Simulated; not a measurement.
# SiS₂: what the fields show

Input

```
crystal:
  lattice:
    - [-2.71, 2.71, 4.359]
    - [2.71, -2.71, 4.359]
    - [2.71, 2.71, -4.359]
  atoms:
    - { symbol: Si, position: [0.0, 0.0, 0.0] }
    - { symbol: Si, position: [0.75, 0.25, 0.5] }
    - { symbol: S, position: [0.375, 0.3522, 0.4772] }
    - { symbol: S, position: [0.6478, 0.125, 0.0228] }
    - { symbol: S, position: [0.875, 0.8978, 0.5228] }
    - { symbol: S, position: [0.1022, 0.625, 0.9772] }
basis:
  ecutwfc: 420
kpoints:
  mp_grid: { grid: [6, 6, 6] }
hamiltonian:
  xc: pbesol
scf:
  occupations: { method: gaussian, width: 0.02 }
output:
  forces: true
  stress: true
  eigenvalues: true
  write_density: true
  write_potential: true
  elf: true
  volumetric_format: npy
relax:
  adjacent_minimum: "off"
  f_tol: 0.005
  max_steps: 80
  cell: { stress_tol: 0.05 }
```

Command:

```sh
dft run input.yaml --threads 1 --pin off --max-ram 2560MiB --backend cpu --events-out ev --progress --plain --runs-dir out
```

Below, planes, directions and counts refer to the conventional cell (a = 5.50 Å, b = 5.50 Å, c = 8.61 Å, α = 90.00°, β = 90.00°, γ = 90.00°).

The fields are those of the run's last geometry, not of the input's.

Space group I-42d.

Method: DFT PBEsol, scalar-relativistic, plane waves, PAW.

In a PAW calculation such maps are meaningful between the atoms, not at the nuclei.

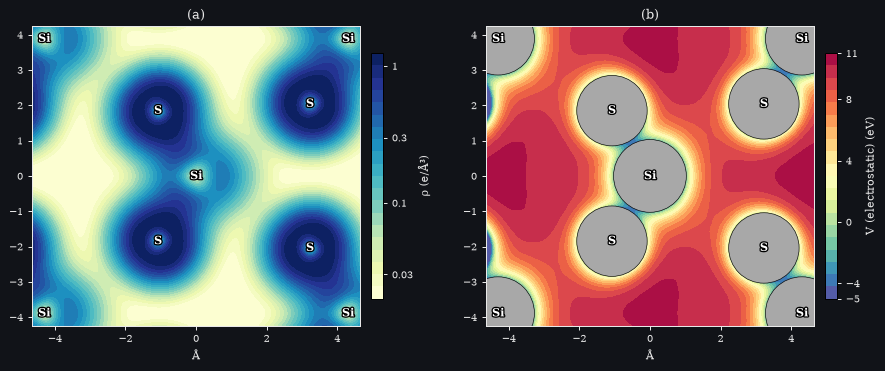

Figure 1. (a) valence charge density (pseudo); (b) electrostatic potential (local pseudopotential plus Hartree) felt by an electron on the (110) plane of the conventional cell. Grey discs cover the atomic cores in the potential map.

Describe what can be read from this map.

The plane passes through Si and S nuclei.
Si–S (2.14 Å): ρ is about 0.81 e/Å³ halfway.
Between the atoms the lowest density in this plane is 0.02 e/Å³.
Outside the cores the potential energy rises away from the atoms and is highest about 2.3 Å from the nearest atoms; its zero is arbitrary.

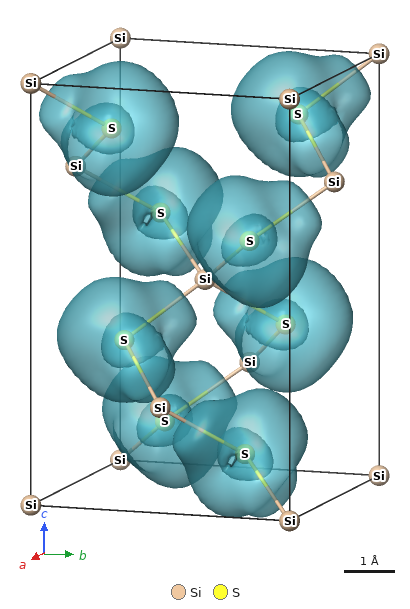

Figure 2. Isosurface of the ELF at 0.7 (cyan), seen slightly off an axis. Core shells and regions of very low density are left out. Sticks mark near contacts.

Where are the electrons localised?

The surface consists of eight regions on S in which the atom's valence shell and bonds are merged, counted in one cell of 12 atoms. Any copies at cell faces, edges or corners count once. Along the contacts the grid gives the following. Si–S (2.14 Å): the ELF peaks at about 0.90 between the atoms: a covalent bond.

Does the calculation give a band gap?

It is gapped, with a Kohn–Sham gap of 2.9 eV at the computed k-points (the band edges may lie off the mesh, which would make the gap smaller).
